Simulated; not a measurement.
## Geometry relaxation, with input and output: Y2C

System: Y2C (3 atoms in the cell).
Method: DFT LDA, scalar-relativistic, plane waves, PAW, no spin polarisation.

The structure derives from an entry of the Crystallography Open Database.

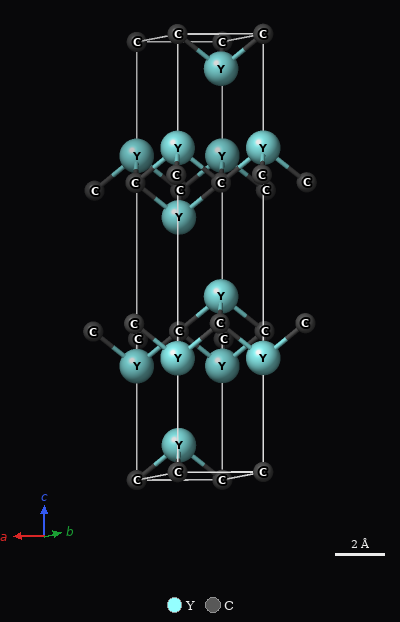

*The starting structure (ball-and-stick view of the cell 3 times as large as that of the calculation, set on its symmetry axes, seen at an oblique angle; bonded neighbours outside the cell are drawn too). An atom can appear more than once, as a periodic image.*

### The input
```yaml
crystal:
  lattice:
    - [1.7628075281, 1.0177574009, 6.0436697311]
    - [-1.7628075281, 1.0177574009, 6.0436697311]
    - [0.0, -2.0355148017, 6.0436697311]
  atoms:
    - { symbol: "Y", position: [0.2600198498, 0.2600198498, 0.2600198498] }
    - { symbol: "Y", position: [0.7399801502, 0.7399801502, 0.7399801502] }
    - { symbol: C, position: [0.0, 0.0, 0.0] }
basis:
  ecutwfc: 420
kpoints:
  mp_grid: { grid: [12, 12, 12] }
hamiltonian:
  xc: lda
scf:
  occupations: { method: gaussian, width: 0.1 }
output:
  forces: true
  stress: true
  eigenvalues: true
  write_density: true
  write_potential: true
  elf: true
  volumetric_format: npy
relax:
  adjacent_minimum: "off"
  f_tol: 0.005
  max_steps: 80
  cell: { stress_tol: 0.05 }
```

Hardware: 1 thread of Arm Neoverse V1, 24 GiB of memory available, shared host.

Launched with:
```bash
dft run input.yaml --threads 1 --pin off --max-ram 3072MiB --backend cpu --events-out ev --progress --plain --runs-dir out
```

### Output
```
basis.fft_grid_basis auto: the FFT boxes are laid along the combinations [[1, -1, 0], [0, 1, 0], [0, -1, 1]] of the cell's own vectors, 3.526, 6.377 and 3.526 Å long. The dense box has 24×45×24 points. Along the cell's own vectors, as sized, it would have 45×45×45, 3.52 times as many. Of the 12 symmetry operations that the crystal satisfies within crystal.symmetry.tolerance (time reversal apart; of a slab, those that keep its plane) the dense box along the cell's own vectors carries 12, and the one as laid loses 8 of those. basis.fft_grid_basis: typed keeps the cell's own vectors: state it where this run's energies or levels are differenced outside the engine with another run's, or held beside a run that keeps those vectors. Those combinations have planes normal to reciprocal vector 3, as the cell's own vectors have. Each planar average written beside output.write_density, output.write_potential has a row for each plane of the box: 24. The volumetric files lie along those combinations, not along the cell's own vectors: a cube or XSF file states them, and fields.json those of NumPy files.
Engine: dft, aarch64-unknown-linux-gnu
Pseudopotentials: kind: paw
Pseudopotential: Y, paw, valence charge 11, recommended cutoff 420 eV (normal), Y.paw
Pseudopotential: C, paw, valence charge 4, recommended cutoff 420 eV (normal), C.paw
Functional definition: SPW92
  exchange = slater_x
  correlation = pw_c
Crystal: 3 atoms, lattice volume = 65.058 Å³
Basis set: ecut = 420 eV, 1251 PW (Γ), FFT grids on a1−a2, a2, −a2+a3
Bands: 17, of which v1, the nominal top of the filled ones, is band 13 counted from 1 (12 counted from 0)
Symmetry: 12 space group operations
Space group: R-3m (ITA 166), of the structure as read, at distance tolerance 4.0e-5 Å
k-points: 189 of 1728
Non-local potential: Y, projectors of the file, l = 0: 3, l = 1: 2, l = 2: 2, l = 3: 1
Non-local potential: C, projectors of the file, l = 0: 2, l = 1: 2, l = 2: 1
PAW form: soft (Blöchl's): semilocal exchange-correlation on the pseudo side does not see the compensation charge
PAW frozen core: Y, regenerated for the run's functional, and the local potential with it (the file was generated under x = pbe(κ = 0.804, μ = 0.2195149727645171), c = pbe(β = 0.06672455060314922))
PAW frozen core: C, regenerated for the run's functional, and the local potential with it (the file was generated under x = pbe(κ = 0.804, μ = 0.2195149727645171), c = pbe(β = 0.06672455060314922))
PAW one-centre angular grid: Y, 590 points (default); XC on 64 Gauss nodes
PAW one-centre angular grid: C, 110 points (default); XC on 64 Gauss nodes
Initial density: superposition of atomic densities (neutral atoms: chi_scale 0, normalization atom), corrected by the library's trained network
Initial wavefunctions: pseudopotential atomic-orbital guess
Functional: x = slater, c = lda
SCF iter   1: F=—  HF=-7735.098365 eV  |F-HF|=—  |Δ(HF+E_count)|=         —  Δρ=7.16e-3  dr2=3.62e-2  ethr=1.77e-3  ⟨swp⟩=4.8  Hψ=14420  notcnv=0
preconditioner: auto → Kerker (q_TF=auto, 2.342 Å⁻¹)  [metal: Δε(μ)=0.001 eV  Ē_g=5.023 eV  σ=0.100 eV  W_gap=0.01  n_scr=16 (ndim 8)  ℏωp=14.6 eV  f_vac=0.000  D(μ)=3.46/eV (n_scr^D=28)]
SCF iter   2: F=—  HF=-7735.089622 eV  |F-HF|=—  |Δ(HF+E_count)|=   8.74e-3  Δρ=3.05e-3  dr2=4.10e-3  ethr=1.39e-4  ⟨swp⟩=1.6  Hψ=4960  notcnv=0
SCF iter   3: F=—  HF=-7735.089161 eV  |F-HF|=—  |Δ(HF+E_count)|=   4.61e-4  Δρ=1.26e-3  dr2=1.09e-3  ethr=1.58e-5  ⟨swp⟩=1.0  Hψ=3213  notcnv=0
SCF iter   4: F=—  HF=-7735.089026 eV  |F-HF|=—  |Δ(HF+E_count)|=   1.35e-4  Δρ=1.87e-4  dr2=6.19e-5  ethr=4.18e-6  ⟨swp⟩=2.2  Hψ=5197  notcnv=0
SCF iter   5: F=—  HF=-7735.089017 eV  |F-HF|=—  |Δ(HF+E_count)|=   9.05e-6  Δρ=3.15e-5  dr2=1.25e-6  ethr=2.38e-7  ⟨swp⟩=2.0  Hψ=3640  notcnv=0
SCF iter   6: F=—  HF=-7735.089017 eV  |F-HF|=—  |Δ(HF+E_count)|=   2.42e-7  Δρ=1.00e-5  dr2=1.13e-7  ethr=3.85e-10  ⟨swp⟩=9.6  Hψ=22845  notcnv=0
SCF iter   7: F=-7735.089017 eV  HF=-7735.089017 eV  |F-HF|=1.70e-10  |Δ(HF+E_count)|=   1.83e-8  Δρ=1.34e-6  dr2=1.27e-9  ethr=3.85e-10  ⟨swp⟩=7.0  Hψ=17071  notcnv=0
SCF 1 converged in 7 iterations: F = -7735.089017 eV  dr2 = 1.27e-9
  greatest PAW one-centre occupation: 0.993 electrons in one spin orbital (limit 2), on the Y atom at site 1 (counted from 0), in its partial waves of l = 0
relax step   1: F+E_penalty+E_count = -7735.08901675 eV  Δ(F+E_penalty+E_count) = +0.000e0 eV  max|allowed force component| = 1.000e-2 eV/Å  Δτ_max = 0.0000 Å  P = -0.118 GPa  Ω = 65.058 Å³  (7 SCF iters, dr2 threshold 1.00e-7 eV, accepted)
Crystal: 3 atoms, lattice volume = 64.818 Å³
Initial density: handed on by an earlier stage of this run
Initial wavefunctions: those handed on with the density
iter 1 solved again at ethr=8.42e-7 eV; its pass at ethr=3.10e-3 eV (dr2=2.19e-4 eV) is discarded
SCF iter   1: F=—  HF=-7735.089161 eV  |F-HF|=—  |Δ(HF+E_count)|=         —  Δρ=3.96e-4  dr2=2.05e-4  ethr=8.42e-7  ⟨swp⟩=2.0  Hψ=20219  notcnv=0
preconditioner: auto → Kerker (q_TF=auto, 2.343 Å⁻¹)  [metal: Δε(μ)=0.008 eV  Ē_g=5.081 eV  σ=0.100 eV  W_gap=0.05  n_scr=16 (ndim 8)  ℏωp=14.6 eV  f_vac=0.000  D(μ)=3.40/eV (n_scr^D=28)]
SCF iter   2: F=—  HF=-7735.089126 eV  |F-HF|=—  |Δ(HF+E_count)|=   3.55e-5  Δρ=1.08e-4  dr2=1.69e-5  ethr=7.87e-7  ⟨swp⟩=2.0  Hψ=4064  notcnv=0
SCF iter   3: F=—  HF=-7735.089125 eV  |F-HF|=—  |Δ(HF+E_count)|=   8.94e-7  Δρ=6.21e-5  dr2=5.83e-6  ethr=6.52e-8  ⟨swp⟩=1.0  Hψ=3213  notcnv=0
SCF iter   4: F=—  HF=-7735.089124 eV  |F-HF|=—  |Δ(HF+E_count)|=   1.19e-6  Δρ=1.27e-5  dr2=1.49e-7  ethr=2.24e-8  ⟨swp⟩=2.3  Hψ=3859  notcnv=0
SCF iter   5: F=-7735.089124 eV  HF=-7735.089124 eV  |F-HF|=6.79e-9  |Δ(HF+E_count)|=   3.67e-8  Δρ=3.96e-6  dr2=1.04e-8  ethr=2.73e-10  ⟨swp⟩=7.6  Hψ=17599  notcnv=0
SCF 2 converged in 5 iterations: F = -7735.089124 eV  dr2 = 1.04e-8
relax step   2: F+E_penalty+E_count = -7735.08912373 eV  Δ(F+E_penalty+E_count) = -1.070e-4 eV  max|allowed force component| = 1.104e-2 eV/Å  Δτ_max = 0.0017 Å  P = +0.153 GPa  Ω = 64.818 Å³  energy of the carried Pulay correction = +1.433e-4 eV  (5 SCF iters, dr2 threshold 7.10e-8 eV, rejected (line search))
Crystal: 3 atoms, lattice volume = 64.961 Å³
iter 1 solved again at ethr=2.39e-7 eV; its pass at ethr=3.10e-3 eV (dr2=6.20e-5 eV) is discarded
SCF iter   1: F=—  HF=-7735.089124 eV  |F-HF|=—  |Δ(HF+E_count)|=         —  Δρ=2.23e-4  dr2=5.82e-5  ethr=2.39e-7  ⟨swp⟩=2.0  Hψ=20210  notcnv=0
preconditioner: auto → Kerker (q_TF=auto, 2.342 Å⁻¹)  [metal: Δε(μ)=0.009 eV  Ē_g=5.071 eV  σ=0.100 eV  W_gap=0.05  n_scr=16 (ndim 8)  ℏωp=14.6 eV  f_vac=0.000  D(μ)=3.41/eV (n_scr^D=28)]
SCF iter   2: F=—  HF=-7735.089113 eV  |F-HF|=—  |Δ(HF+E_count)|=   1.10e-5  Δρ=6.30e-5  dr2=4.11e-6  ethr=2.24e-7  ⟨swp⟩=2.0  Hψ=4067  notcnv=0
SCF iter   3: F=—  HF=-7735.089114 eV  |F-HF|=—  |Δ(HF+E_count)|=   6.23e-7  Δρ=3.56e-5  dr2=1.42e-6  ethr=1.58e-8  ⟨swp⟩=1.0  Hψ=3213  notcnv=0
SCF iter   4: F=—  HF=-7735.089113 eV  |F-HF|=—  |Δ(HF+E_count)|=   7.02e-7  Δρ=7.24e-6  dr2=5.43e-8  ethr=5.45e-9  ⟨swp⟩=2.3  Hψ=3931  notcnv=0
SCF iter   5: F=—  HF=-7735.089113 eV  |F-HF|=—  |Δ(HF+E_count)|=   1.11e-8  Δρ=2.58e-6  dr2=3.77e-9  ethr=2.09e-10  ⟨swp⟩=2.0  Hψ=5686  notcnv=0
SCF iter   6: F=—  HF=-7735.089113 eV  |F-HF|=—  |Δ(HF+E_count)|=  7.55e-10  Δρ=9.05e-7  dr2=4.42e-10  ethr=1.45e-11  ⟨swp⟩=2.0  Hψ=4020  notcnv=0
SCF iter   7: F=-7735.089113 eV  HF=-7735.089113 eV  |F-HF|=3.64e-12  |Δ(HF+E_count)|=  9.73e-11  Δρ=1.10e-7  dr2=1.05e-11  ethr=1.00e-12  ⟨swp⟩=3.8  Hψ=15255  notcnv=0
SCF 3 converged in 7 iterations: F = -7735.089113 eV  dr2 = 1.05e-11
relax step   3: F+E_penalty+E_count = -7735.08911333 eV  Δ(F+E_penalty+E_count) = -9.658e-5 eV  max|allowed force component| = 1.236e-3 eV/Å  Δτ_max = 0.0005 Å  P = -0.002 GPa  Ω = 64.961 Å³  energy of the carried Pulay correction = +5.793e-5 eV  (7 SCF iters, accepted)
Initial wavefunctions: pseudopotential atomic-orbital guess (no wavefunctions were taken with the density)
iter 1 solved again at ethr=4.41e-7 eV; its pass at ethr=3.10e-3 eV (dr2=1.15e-4 eV) is discarded
SCF iter   1: F=—  HF=-7735.089053 eV  |F-HF|=—  |Δ(HF+E_count)|=         —  Δρ=4.57e-6  dr2=4.53e-9  ethr=4.41e-7  ⟨swp⟩=3.0  Hψ=22175  notcnv=0
eigensolver tolerance schedule: the retry pair's looser diagonalisation over-reported the residual by 25281.01 of it (diagonalisation noise at an unbounded share of the residual, at the tolerance the schedule requests for it); recorded, not acted on — ethr = c·dr2/N_el stays at c = 1.0e-1
preconditioner: auto → Kerker (q_TF=auto, 2.342 Å⁻¹)  [metal: Δε(μ)=0.008 eV  Ē_g=5.073 eV  σ=0.100 eV  W_gap=0.05  n_scr=16 (ndim 8)  ℏωp=14.6 eV  f_vac=0.000  D(μ)=3.41/eV (n_scr^D=28)]
SCF iter   2: F=—  HF=-7735.089053 eV  |F-HF|=—  |Δ(HF+E_count)|=   3.38e-7  Δρ=2.37e-6  dr2=1.02e-9  ethr=1.74e-11  ⟨swp⟩=3.0  Hψ=7612  notcnv=0
SCF iter   3: F=—  HF=-7735.089053 eV  |F-HF|=—  |Δ(HF+E_count)|=  1.36e-11  Δρ=1.49e-6  dr2=3.76e-10  ethr=3.90e-12  ⟨swp⟩=1.0  Hψ=3213  notcnv=0
SCF iter   4: F=-7735.089053 eV  HF=-7735.089053 eV  |F-HF|=4.55e-12  |Δ(HF+E_count)|=  2.27e-11  Δρ=9.81e-8  dr2=3.41e-12  ethr=1.00e-12  ⟨swp⟩=4.2  Hψ=15154  notcnv=0
SCF 4 converged in 4 iterations: F = -7735.089053 eV  dr2 = 3.41e-12
relax step   4: F+E_penalty+E_count = -7735.08905339 eV  Δ(F+E_penalty+E_count) = +5.994e-5 eV  max|allowed force component| = 1.242e-3 eV/Å  Δτ_max = 0.0000 Å  P = -0.003 GPa  Ω = 64.961 Å³  stress off target by 5.74e-3 GPa  SCF on the basis re-selected at this cell (its energy is not comparable with the rows above)  (4 SCF iters)
```

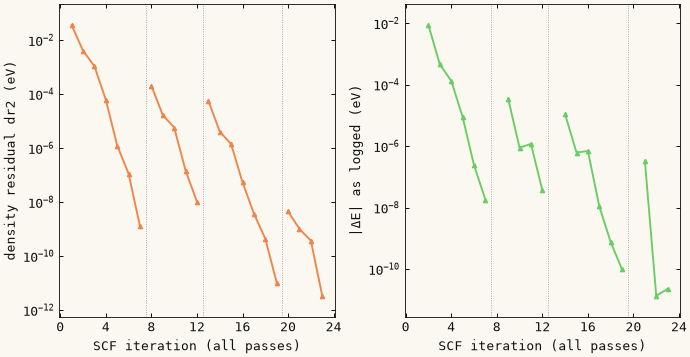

*Convergence of the self-consistent field: density residual dr2 and size of the energy change against the SCF iteration. The dotted lines part the SCF passes of the relaxation: geometry steps, rejected trials and re-solves on a re-selected basis.*

The passes take 7, 5, 7 and 4 iterations.

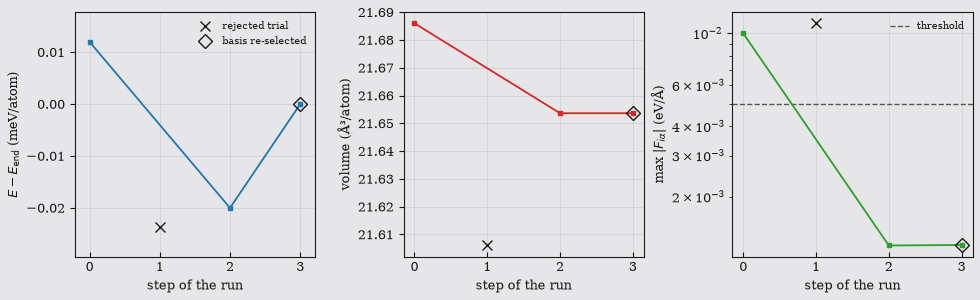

*Progress of the relaxation, step by step (the first geometry is step 0 here and step 1 in the log).*

No atom moves by more than 0.005 Å relative to the cell. Cell: a = b 3.526 → 3.525 Å (0.0 %), c 18.131 → 18.113 Å (−0.1 %). Volume −0.1 %. The space group stays R-3m (No. 166). Over 2 geometry steps the energy falls by next to nothing (0.0 meV per atom). The largest force component goes from 0.01 to 0.0012 eV/Å. Pressure: −0.12 GPa at the start and 0.00 GPa at the end. The line search rejected the trial step at point 1 (counted from 0) and went back. A last SCF at the same geometry on a re-selected plane-wave basis shifts the energy by +0.0 meV per atom.

```
basis re-selected at this cell: Δ(F+E_penalty+E_count) = +5.994e-5 eV, ΔP = -0.001 GPa vs the last step (what re-selecting the basis moved, of the pressure what is left beyond the Pulay correction that the steps carried, after the strain that the cell walked since its last selection, with what the two solves' SCF thresholds leave and, on support functions, any second-order correction that the steps lacked; it is no measure of the basis error at this ecutwfc). This SCF's stress stands 5.74e-3 GPa from its target on what of the cell is left free (relax.cell.stress_tol is 5.00e-2 GPa) and its largest allowed force component is 1.24e-3 eV/Å (relax.f_tol is 5.00e-3 eV/Å): within both
SCF converged after 4 iterations
Free energy (F): -7735.089053 eV
Harris-Foulkes:  -7735.089053 eV  (|F-HF|=4.55e-12)
Internal energy: -7735.072011 eV  (E = F + TS)
E sigma→0 (E₀):  -7735.080532 eV
Entropy (-TS):   -0.017042 eV (-5.681 meV/atom)
Fermi energy:    10.041811 eV
--- Per-component energies (eV) ---
  E_band       = -197.346350
  E_kinetic    = 702.437284
  E_local      = -1405.404331  (includes V_loc(G=0)·N_el)
  E_nonlocal   = 135.716028
  E_hartree    = 474.292090
  E_xc         = -392.796875
  E_vxc        = -458.584991  (∫ρ·V_xc dr)
  E_paw        = -5539.979732  (= ΣΔE_a)
  E_vpaw       = -120.094479  (= ΣTr[D̂ρ^β])
  E_aug_tail   = 0.000010  (compensation charges beyond the density's cutoff)
  E_ewald      = -1710.058490
  E_core_change = 0.722004  (= ΣΔE_core)
  E_smearing   = -0.017042  (= −TS)
  E_closure    = 0.000000  (closes the sum)
  Σ components = -7735.089053   (vs F -7735.089053, Δ=0.00e0)
--- Forces (eV/Å), atoms counted from 1 ---
  atom   1  Y      0.00000000    -0.00000000    -0.00124206
  atom   2  Y      0.00000000     0.00000000     0.00124206
  atom   3  C      0.00000000     0.00000000     0.00000000
  max |Σ_I F_I| component: 2.17e-19 eV/Å
--- Stress (GPa, compression-positive) ---
       -0.005738       0.000000       0.000000
        0.000000      -0.005738       0.000000
        0.000000       0.000000       0.003126
  P = ⅓ Tr σ = -0.0028 GPa (-0.028 kbar)
--- Band table (eV; the first three rows and the last of 189) ---
  k-point 0: bands = ["-31.6705", "-31.5770", "-12.1747", "-11.5129", "-11.5129", "-11.4313", "-11.4313", "-11.4276", "0.9224", "6.4647", "8.1479", "8.6299", "8.6299", "12.0917", "12.2012", "12.2012", "14.1101"]
  k-point 1: bands = ["-31.6650", "-31.5744", "-12.1599", "-11.5618", "-11.5256", "-11.4710", "-11.4372", "-11.4261", "0.9917", "6.6080", "7.8118", "8.6659", "8.9366", "11.9119", "12.1746", "12.3062", "13.2736"]
  k-point 2: bands = ["-31.6497", "-31.5677", "-12.1208", "-11.6832", "-11.5732", "-11.5589", "-11.4544", "-11.4348", "1.1662", "6.9993", "7.4318", "8.7487", "9.2164", "11.3040", "12.4080", "12.4260", "12.5957"]
  k-point 188: bands = ["-31.6604", "-31.5873", "-12.0483", "-11.5718", "-11.5023", "-11.5023", "-11.4423", "-11.4423", "1.0703", "5.9389", "8.6852", "8.6852", "9.2540", "10.9845", "12.3785", "12.3785", "13.9934"]
--- Relaxed structure (3 steps of the walk, 2 accepted, 1 SCFs on fresh bases) ---
  F+E_penalty+E_count = -7735.08905339 eV   max|allowed force component| = 1.242e-3 eV/Å   (the final SCF, on the basis selected at the relaxed cell)
  cell:  # Å, volume = 64.9610 Å³
    - [1.7623810461689926, 1.0175111714370113, 6.037571018793728]
    - [-1.7623810461689926, 1.0175111714370113, 6.037571018793728]
    - [1.5220474049666337e-33, -2.035022342824075, 6.037571018802145]
  atoms:
    - { symbol: Y, position: [0.2599919952328361, 0.2599919952328361, 0.25999199523283595] }
    - { symbol: Y, position: [0.7400080047671639, 0.7400080047671639, 0.7400080047671634] }
    - { symbol: C, position: [-1.993274176345225e-21, -1.993274176345226e-21, -1.99327417636189e-21] }
```

### Trajectory as extended XYZ (Å, eV, eV/Å), 4 frames, from step=1 to step=4
```
3
Lattice="1.7628 1.0178 6.0437 -1.7628 1.0178 6.0437 0.0000 -2.0355 6.0437" Properties=species:S:1:pos:R:3:forces:R:3 step=1 energy=-7735.08902 pressure_GPa=-0.12
Y     0.0000    0.0000    4.7144    0.0000   0.0000   0.0100
Y     0.0000    0.0000   13.4166    0.0000   0.0000  -0.0100
C     0.0000    0.0000    0.0000    0.0000   0.0000   0.0000
3
Lattice="1.7618 1.0172 6.0282 -1.7618 1.0172 6.0282 0.0000 -2.0344 6.0282" Properties=species:S:1:pos:R:3:forces:R:3 step=2 energy=-7735.08912 pressure_GPa=0.15 accepted=F
Y     0.0000    0.0000    4.7007    0.0000   0.0000  -0.0110
Y     0.0000    0.0000   13.3840    0.0000   0.0000   0.0110
C     0.0000    0.0000    0.0000    0.0000   0.0000   0.0000
3
Lattice="1.7624 1.0175 6.0376 -1.7624 1.0175 6.0376 0.0000 -2.0350 6.0376" Properties=species:S:1:pos:R:3:forces:R:3 step=3 energy=-7735.08911 pressure_GPa=-0.00
Y     0.0000    0.0000    4.7092    0.0000   0.0000  -0.0012
Y     0.0000    0.0000   13.4036    0.0000   0.0000   0.0012
C     0.0000    0.0000    0.0000    0.0000   0.0000   0.0000
3
Lattice="1.7624 1.0175 6.0376 -1.7624 1.0175 6.0376 0.0000 -2.0350 6.0376" Properties=species:S:1:pos:R:3:forces:R:3 step=4 energy=-7735.08905 pressure_GPa=-0.00
Y     0.0000    0.0000    4.7092    0.0000   0.0000  -0.0012
Y     0.0000    0.0000   13.4036    0.0000   0.0000   0.0012
C     0.0000    0.0000    0.0000    0.0000   0.0000   0.0000
```

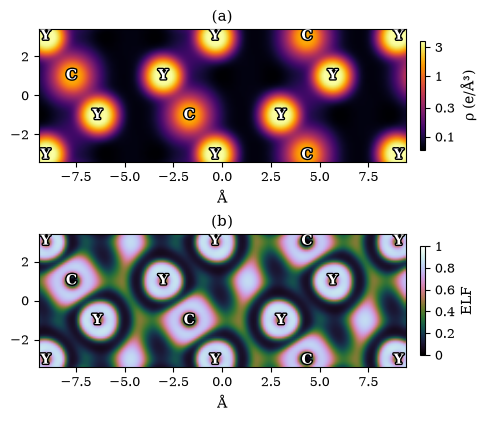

*(a) valence electron density; (b) ELF on the (110) plane of the conventional cell.*

Atoms in the plane: Y and C. Y–C (2.43 Å): ρ at the midpoint is about 0.38 e/Å³; the ELF is about 0.20 at the midpoint; no shared pair; the contact is polar. Away from the nuclei the density in this plane falls to 0.06 e/Å³ at its lowest.The strong features right at Y lie inside the PAW spheres (semicore, d or f shells) and say nothing about bonding. The fields are those of the smooth PAW valence density.

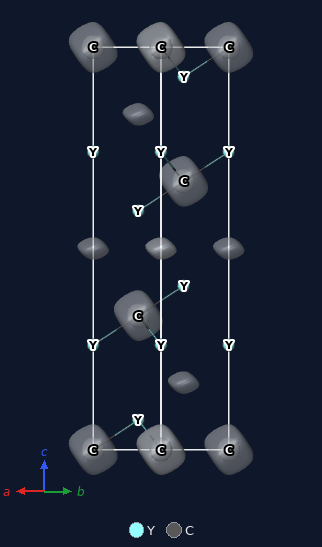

*Isosurface of the ELF at 0.7 (grey), seen along [110]. Core shells and regions of very low density are left out. Sticks mark near contacts. The outline is the cell set on symmetry axes.*

Along the contacts the grid gives the following. Y–C (2.43 Å): the ELF is about 0.20 at the midpoint; a polar contact without a shared pair, in a metal.

### Results in brief

```json
{"quantity": "outcome", "value": "converged"}
{"quantity": "space group (tolerance 0.01 Å)", "value": "R-3m (166)"}
{"quantity": "electrons treated", "value": "26"}
{"quantity": "free energy", "value": "−7735.0891 eV"}
{"quantity": "Fermi energy", "value": "10.042 eV"}
{"quantity": "gap on the k-point mesh", "value": "none (metallic)"}
{"quantity": "pressure", "value": "0.00 GPa"}
{"quantity": "final volume", "value": "64.96 Å³"}
{"quantity": "largest force (length of the vector) at the end", "value": "0.001 eV/Å"}
{"quantity": "final cell", "value": "a = 6.371 Å, b = 6.371 Å, c = 6.371 Å, α = 32.12°, β = 32.12°, γ = 32.12°"}
{"quantity": "wall time", "value": "54 s"}
{"quantity": "peak memory", "value": "0.46 GiB"}
```
